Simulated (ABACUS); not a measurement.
# Electronic-structure run, with input and output: La

The run: band-structure run of La (P6₃/mmc, 2 atoms in the cell). Method and program: Kohn-Sham DFT of a periodic cell, PBE, PseudoDojo NC SR 0.4.1 PBE standard, no spin polarisation (ABACUS 3.10.1).

The structure derives from an entry of the Crystallography Open Database. It belongs to a series of runs on one base structure; here: bands on the converged density.

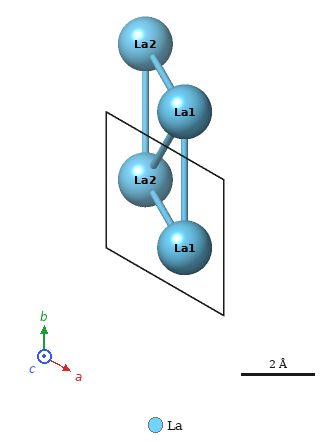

Fig. 1: The structure (ball-and-stick view of the cell of the calculation, repeated 1 × 2 × 1, along the c axis; atoms are numbered from 1 in the order of the input). An atom can appear more than once, as a periodic image. Near neighbours in the periodic cell (some may lie outside the picture): La has 12 La at 3.73 to 3.75 Å.

Key numbers

| quantity | value |
| --- | --- |
| outcome | converged |
| space group (tolerance 0.01 Å) | P6₃/mmc (194) |
| electrons treated | 22 |
| hardware | 4 threads of AMD EPYC (Zen 3), 189 GiB of memory available, shared host |
| wall time | 3.4 s (CPU time 10 s) |
| peak memory | 0.44 GiB |

Notes

Points of doubt noted for this run: home made orbitals.

Input file
```
INPUT_PARAMETERS
suffix              La
calculation         nscf
basis_type          lcao
pseudo_dir          ./
orbital_dir         ./
symmetry            -1
dft_functional      pbe
ecutwfc             111.0
pseudo_rcut         7
nspin               1
nbands              21
ks_solver           genelpa
smearing_method     fd
smearing_sigma      0.00367493
scf_thr             1e-07
scf_nmax            100
mixing_type         broyden
mixing_beta         0.7
init_chg            file
out_band            1
```

File STRU
```
ATOMIC_SPECIES
La 138.9055 La.upf

NUMERICAL_ORBITAL
La_confined-atom_8au_3s2p2d1f.orb

LATTICE_CONSTANT
1.8897261246

LATTICE_VECTORS
3.7500000000 0.0000000000 0.0000000000
-1.8750000000 3.2475952642 0.0000000000
0.0000000000 0.0000000000 6.0700000000

ATOMIC_POSITIONS
Cartesian

La
0.0
2
1.8750000002 1.0825317546 4.5525000000 1 1 1
-0.0000000002 2.1650635096 1.5175000000 1 1 1
```

File KPT
```
K_POINTS
12
Line
0.00000000 0.00000000 0.00000000 10 // G
0.50000000 0.00000000 0.00000000 10 // M
0.33333333 0.33333333 0.00000000 10 // K
0.00000000 0.00000000 0.00000000 10 // G
0.00000000 0.00000000 0.50000000 10 // A
0.50000000 0.00000000 0.50000000 10 // L
0.33333333 0.33333333 0.50000000 10 // H
0.00000000 0.00000000 0.50000000 1 // A
0.50000000 0.00000000 0.50000000 10 // L
0.50000000 0.00000000 0.00000000 1 // M
0.33333333 0.33333333 0.00000000 10 // K
0.33333333 0.33333333 0.50000000 1 // H
```

Launched with:
```bash
OMP_NUM_THREADS=1 mpirun -np 4 abacus > log
```

What the program printed
```
ABACUS v3.10.1

               Atomic-orbital Based Ab-initio Computation at UStc

 ------------------------------------------------------------------------------------

 READING GENERAL INFORMATION
                           global_out_dir = OUT.La/
                           global_in_card = INPUT
                               pseudo_dir = ./
                              orbital_dir = ./
                                    DSIZE = 4
                                    GSIZE = 1

 READING UNITCELL INFORMATION
                                    ntype = 1
                  lattice constant (Bohr) = 1.88973
              lattice constant (Angstrom) = 1

 READING ATOM TYPE 1
                               atom label = La
                      L=0, number of zeta = 3
                      L=1, number of zeta = 2
                      L=2, number of zeta = 2
                      L=3, number of zeta = 1
             number of atom for this type = 2

                        TOTAL ATOM NUMBER = 2
CARTESIAN COORDINATES ( UNIT =       1.889726124600 Bohr ).
    atom                   x                   y                   z     mag                  vx                  vy                  vz
tauc_La1            1.8750000002        1.0825317546        4.5525000000  0.0000        0.0000000000        0.0000000000        0.0000000000
tauc_La2           -0.0000000002        2.1650635096        1.5175000000  0.0000        0.0000000000        0.0000000000        0.0000000000

                          Volume (Bohr^3) = 498.86
                             Volume (A^3) = 73.9233

 Lattice vectors: (Cartesian coordinate: in unit of a_0)
                +3.75                  +0                  +0
               -1.875             +3.2476                  +0
                   +0                  +0               +6.07
 Reciprocal vectors: (Cartesian coordinate: in unit of 2 pi/a_0)
            +0.266667            +0.15396                  -0
                   -0            +0.30792                  -0
                   +0                  -0           +0.164745
 The esolver type has been set to : ksdft_lcao

                PAO radial cut off (Bohr) = 7

 Read in pseudopotential file is La.upf
                     pseudopotential type = NC
          exchange-correlation functional = PBE
                 nonlocal core correction = 1
                        valence electrons = 11
                                     lmax = 3
                           number of zeta = 4
                     number of projectors = 8
                           L of projector = 0
                           L of projector = 0
                           L of projector = 1
                           L of projector = 1
                           L of projector = 2
                           L of projector = 2
                           L of projector = 3
                           L of projector = 3
     initial pseudo atomic orbital number = 20

 SETUP THE ELECTRONS NUMBER
            electron number of element La = 11
      total electron number of element La = 22
            AUTOSET number of electrons:  = 22
                           occupied bands = 11
                                   NLOCAL = 52
                                   NBANDS = 21
                                   NBANDS = 21
                                   NLOCAL = 52

%%%%%%%%%%%%%%%%%%%%%%%%%%%%%%%%%%%%%%%%%%%%%%%%%%%%%%%%%%%%%%%%%%%%%%%%%%%%%%%%%%%%%%%%%%%%%%%%%%%%%%%%%%
 Warning: the number of valence electrons in pseudopotential > 3 for La: [Xe] 5d1 6s2
 Pseudopotentials with additional electrons can yield (more) accurate outcomes, but may be less efficient.
 If you're confident that your chosen pseudopotential is appropriate, you can safely ignore this warning.
%%%%%%%%%%%%%%%%%%%%%%%%%%%%%%%%%%%%%%%%%%%%%%%%%%%%%%%%%%%%%%%%%%%%%%%%%%%%%%%%%%%%%%%%%%%%%%%%%%%%%%%%%%

 SETUP THE PLANE WAVE BASIS
 energy cutoff for charge/potential (unit:Ry) = 444
            fft grid for charge/potential = [ 48, 48, 80 ]
                        fft grid division = [ 4, 4, 4 ]
        big fft grid for charge/potential = [ 12, 12, 20 ]
                                     nbxx = 720
                                     nrxx = 46080

 SETUP PLANE WAVES FOR CHARGE/POTENTIAL
                    number of plane waves = 78875
                         number of sticks = 1531

 PARALLEL PW FOR CHARGE/POTENTIAL
     PROC   COLUMNS(POT)             PW
        1            383          19721
        2            383          19719
        3            383          19721
        4            382          19714
 --------------- sum -------------------
        4           1531          78875
                            number of |g| = 3239
                                  max |g| = 40.1613
                                  min |g| = 0.0948148

----------- Double Check Mixing Parameters Begin ------------
mixing_type: broyden
mixing_beta: 0.7
mixing_gg0: 1
mixing_gg0_min: 0.1
mixing_ndim: 8
----------- Double Check Mixing Parameters End ------------

 SETUP K-POINTS
                                    nspin = 1
                                   nkstot = 93
K-POINTS DIRECT COORDINATES
 KPOINTS    DIRECT_X    DIRECT_Y    DIRECT_Z  WEIGHT
       1  0.00000000  0.00000000  0.00000000  1.0000
       2  0.05000000  0.00000000  0.00000000  1.0000
       3  0.10000000  0.00000000  0.00000000  1.0000
       4  0.15000000  0.00000000  0.00000000  1.0000
       5  0.20000000  0.00000000  0.00000000  1.0000
       6  0.25000000  0.00000000  0.00000000  1.0000
       7  0.30000000  0.00000000  0.00000000  1.0000
       8  0.35000000  0.00000000  0.00000000  1.0000
       9  0.40000000  0.00000000  0.00000000  1.0000
      10  0.45000000  0.00000000  0.00000000  1.0000
      11  0.50000000  0.00000000  0.00000000  1.0000
      12  0.48333333  0.03333333  0.00000000  1.0000
      13  0.46666667  0.06666667  0.00000000  1.0000
      14  0.45000000  0.10000000  0.00000000  1.0000
      15  0.43333333  0.13333333  0.00000000  1.0000
      16  0.41666666  0.16666666  0.00000000  1.0000
      17  0.40000000  0.20000000  0.00000000  1.0000
      18  0.38333333  0.23333333  0.00000000  1.0000
      19  0.36666666  0.26666666  0.00000000  1.0000
      20  0.35000000  0.30000000  0.00000000  1.0000
      21  0.33333333  0.33333333  0.00000000  1.0000
      22  0.30000000  0.30000000  0.00000000  1.0000
      23  0.26666666  0.26666666  0.00000000  1.0000
      24  0.23333333  0.23333333  0.00000000  1.0000
      25  0.20000000  0.20000000  0.00000000  1.0000
      26  0.16666666  0.16666666  0.00000000  1.0000
      27  0.13333333  0.13333333  0.00000000  1.0000
      28  0.10000000  0.10000000  0.00000000  1.0000
      29  0.06666667  0.06666667  0.00000000  1.0000
      30  0.03333333  0.03333333  0.00000000  1.0000
[... 63 further k points ...]

           k-point number in this process = 93
       minimum distributed K point number = 93

[... K-POINTS CARTESIAN COORDINATES: 93 rows ...]

[... K-POINTS DIRECT COORDINATES: 93 rows ...]

 SETUP PLANE WAVES FOR WAVE FUNCTIONS
     energy cutoff for wavefunc (unit:Ry) = 111
              fft grid for wave functions = [ 48, 48, 80 ]
                    number of plane waves = 11789
                         number of sticks = 433

 PARALLEL PW FOR WAVE FUNCTIONS
     PROC   COLUMNS(POT)             PW
        1            107           2945
        2            109           2949
        3            108           2946
        4            109           2949
 --------------- sum -------------------
        4            433          11789

 SET NONLOCAL PSEUDOPOTENTIAL PROJECTORS
 max number of nonlocal projetors among all species is 8

 -------------------------------------------
 NONSELF-CONSISTENT
 -------------------------------------------

 SETUP SEARCHING RADIUS FOR PROGRAM TO SEARCH ADJACENT ATOMS
                  longest orb rcut (Bohr) = 8
   longest nonlocal projector rcut (Bohr) = 2.14
                     search radius (Bohr) = 20.3
              searching radius is (Bohr)) = 20.3
         searching radius unit is (Bohr)) = 1.89
                         PeriodicBoundary = 1
                        Radius(unit:lat0) = 10.7
                                   glayer = [ 5, 5, 3 ]
                             glayer_minus = [ 4, 4, 2 ]

Find the coordinate range of the input atom(unit:lat0).
                                  min_tau = [ -22.5, -11.9, -10.6 ]
                                  max_tau = [ 24.4, 15.2, 16.7 ]
                                BoxNumber = [ 9, 9, 5 ]

 SETUP EXTENDED REAL SPACE GRID FOR GRID INTEGRATION
                          real space grid = [ 48, 48, 80 ]
                 big cell numbers in grid = [ 12, 12, 20 ]
             meshcell numbers in big cell = [ 4, 4, 4 ]
                        extended fft grid = [ 16, 16, 14 ]
                dimension of extened grid = [ 45, 45, 49 ]
                            UnitCellTotal = 75
              Atom number in sub-FFT-grid = 2
    Local orbitals number in sub-FFT-grid = 52
                                ParaV.nnr = 31434
                                 init_chg = file
 try to read charge from file
 Read in the charge density: OUT.La//La-CHARGE-DENSITY.restart

 LCAO ALGORITHM --------------- ION=   1  ELEC=   1--------------------------------
[... levels at 93 k points of this process ...]

 Density error is 0.00000000000
----------------------------------------------------------
     Energy           Rydberg                 eV
----------------------------------------------------------
 E_KohnSham     -140.4438372509      -1910.8364355964
 E_KS(sigma->0) -140.4429038148      -1910.8237355471
 E_Harris       -140.4438372509      -1910.8364355964
 E_band         -6.2797127859        -85.4398756911
 E_one_elec     -10.4501807278       -142.1820030276
 E_Hartree      14.5174242774        197.5196904558
 E_xc           -33.4771214327       -455.4796041232
 E_Ewald        -111.0320924956      -1510.6691188028
 E_entropy(-TS) -0.0018668721        -0.0254000985
 E_descf        0.0000000000         0.0000000000
 E_exx          0.0000000000         0.0000000000
 E_Fermi        0.8333910023         11.3388662937
----------------------------------------------------------

 charge density convergence is achieved
 final etot is -1910.8364356 eV
 EFERMI = 11.338866294 eV

 STATE ENERGY(eV) AND OCCUPATIONS    NSPIN == 1
 1/93 kpoint (Cartesian) = 0.0000 0.0000 0.0000 (2474 pws)
       1       -21.5828      0.0215054
       2       -21.3768      0.0215054
       3       -5.94157      0.0215054
       4       -4.73676      0.0215054
       5       -4.73676      0.0215054
       6       -4.54984      0.0215054
       7       -4.54984      0.0215054
       8       -4.51336      0.0215054
       9        8.07503      0.0215054
      10        9.51411      0.0215054
      11        12.4164    9.39465e-12
      12        12.6060    2.12138e-13
      13        12.6060    2.12138e-13
      14        12.8508    1.58478e-15
      15        12.8804    8.77735e-16
      16        12.9305    3.22145e-16
      17        12.9305    3.22145e-16
      18        13.0509    2.89546e-17
      19        13.0509    2.89546e-17
      20        13.0531    2.77142e-17
      21        13.0531    2.77142e-17

 2/93 kpoint (Cartesian) = 0.013333 0.0076980 0.0000 (2464 pws)
       1       -21.5787      0.0215054
       2       -21.3748      0.0215054
       3       -5.93088      0.0215054
       4       -4.76509      0.0215054
       5       -4.74566      0.0215054
       6       -4.57910      0.0215054
       7       -4.55332      0.0215054
       8       -4.51768      0.0215054
       9        8.14329      0.0215054
      10        9.57733      0.0215054
      11        12.2235    4.44921e-10
      12        12.6321    1.25775e-13
      13        12.7319    1.70795e-14
      14        12.7488    1.21924e-14
      15        12.7886    5.50163e-15
      16        12.9415    2.58157e-16
      17        12.9460    2.35992e-16
      18        13.0008    7.89657e-17
      19        13.0345    4.02237e-17
      20        13.0922    1.26884e-17
      21        13.1007    1.07006e-17

 3/93 kpoint (Cartesian) = 0.026667 0.015396 0.0000 (2452 pws)
       1       -21.5665      0.0215054
       2       -21.3691      0.0215054
       3       -5.89925      0.0215054
       4       -4.84678      0.0215054
       5       -4.77093      0.0215054
       6       -4.66248      0.0215054
       7       -4.56384      0.0215054
       8       -4.53077      0.0215054
       9        8.34035      0.0215054
      10        9.75465      0.0215054
      11        11.9295    1.59238e-07
      12        12.5602    5.29665e-13
      13        12.5903    2.90131e-13
      14        12.7017    3.12437e-14
      15        12.7966    4.68385e-15
      16        12.8755    9.67645e-16
      17        12.9460    2.36358e-16
      18        12.9706    1.44398e-16
      19        13.1218    7.01390e-18
      20        13.1448    4.43217e-18
      21        13.1474    4.20251e-18

 4/93 kpoint (Cartesian) = 0.040000 0.023094 0.0000 (2443 pws)
       1       -21.5473      0.0215054
       2       -21.3604      0.0215054
       3       -5.84805      0.0215054
       4       -4.97242      0.0215054
       5       -4.80895      0.0215054
       6       -4.78804      0.0215054
       7       -4.58118      0.0215054
       8       -4.55296      0.0215054
       9        8.64291      0.0215054
      10        10.0022      0.0215054
      11        11.6528    4.02877e-05
      12        12.2239    4.41965e-10
      13        12.3826    1.85005e-11
      14        12.6826    4.58510e-14
      15        12.7922    5.11327e-15
      16        12.8865    7.75828e-16
      17        12.9643    1.63896e-16
      18        13.0082    6.80802e-17
      19        13.1806    2.16467e-18
      20        13.1920    1.72503e-18
      21        13.1925    1.70652e-18

 5/93 kpoint (Cartesian) = 0.053333 0.030792 0.0000 (2449 pws)
       1       -21.5225      0.0215054
       2       -21.3500      0.0215054
       3       -5.77960      0.0215054
       4       -5.12799      0.0215054
       5       -4.93957      0.0215054
       6       -4.85498      0.0215054
       7       -4.60422      0.0215054
       8       -4.58465      0.0215054
       9        9.01109      0.0215054
      10        10.2176      0.0215054
      11        11.4941    0.000922026
      12        11.7731    3.63883e-06
      13        12.2513    2.55569e-10
      14        12.5989    2.44183e-13
      15        12.8220    2.81751e-15
      16        12.8791    9.00652e-16
      17        13.0201    5.36657e-17
      18        13.0454    3.23564e-17
      19        13.2146    1.09623e-18
      20        13.2245    8.98942e-19
      21        13.2359    7.16989e-19

 6/93 kpoint (Cartesian) = 0.066667 0.038490 0.0000 (2449 pws)
       1       -21.4939      0.0215054
       2       -21.3391      0.0215054
       3       -5.69721      0.0215054
       4       -5.29682      0.0215054
       5       -5.10002      0.0215054
       6       -4.90407      0.0215054
       7       -4.63081      0.0215054
       8       -4.62601      0.0215054
       9        9.38574      0.0215054
      10        10.2590      0.0215054
      11        11.3225      0.0124980
      12        11.5551    0.000280756
      13        12.2335    3.64425e-10
      14        12.5425    7.54850e-13
      15        12.7536    1.10821e-14
      16        12.9488    2.23285e-16
      17        13.0588    2.47571e-17
      18        13.0769    1.72221e-17
      19        13.1849    1.98663e-18
      20        13.2584    4.56663e-19
      21        13.2774    3.12630e-19

[... levels at 87 further k points ...]

 --------------------------------------------
 !FINAL_ETOT_IS -1910.836435596365 eV
 --------------------------------------------

 Output bands in file: OUT.La/BANDS_1.dat
```

Standard output
```
ABACUS v3.10.1

               Atomic-orbital Based Ab-initio Computation at UStc

%%%%%%%%%%%%%%%%%%%%%%%%%%%%%%%%%%%%%%%%%%%%%%%%%%%%%%%%%%%%%%%%%%%%%%%%%%%%%%%%%%%%%%%%%%%%%%%%%%%%%%%%%
 Warning: the number of valence electrons in pseudopotential > 3 for La: [Xe] 5d1 6s2
 Pseudopotentials with additional electrons can yield (more) accurate outcomes, but may be less efficient.
 If you're confident that your chosen pseudopotential is appropriate, you can safely ignore this warning.
%%%%%%%%%%%%%%%%%%%%%%%%%%%%%%%%%%%%%%%%%%%%%%%%%%%%%%%%%%%%%%%%%%%%%%%%%%%%%%%%%%%%%%%%%%%%%%%%%%%%%%%%%

 UNIFORM GRID DIM        : 48 * 48 * 80
 UNIFORM GRID DIM(BIG)   : 12 * 12 * 20
 ---------------------------------------------------------
 ---------------------------------------------------------
 SPIN    KPOINTS         PROCESSORS  THREADS     NBASE
 1       93              4           4           52
 ---------------------------------------------------------
 Use Systematically Improvable Atomic bases
 ---------------------------------------------------------
 ELEMENT ORBITALS        NBASE       NATOM       XC
 La      3s2p2d1f-8au    26          2
 ---------------------------------------------------------
 Initial plane wave basis and FFT box
 ---------------------------------------------------------
 -------------------------------------------
 NONSELF-CONSISTENT :
 -------------------------------------------
 START CHARGE      : file
 ITER       ETOT/eV          EDIFF/eV         DRHO     TIME/s
 GE1     -1.91083644e+03   0.00000000e+00   0.0000e+00   1.55
```
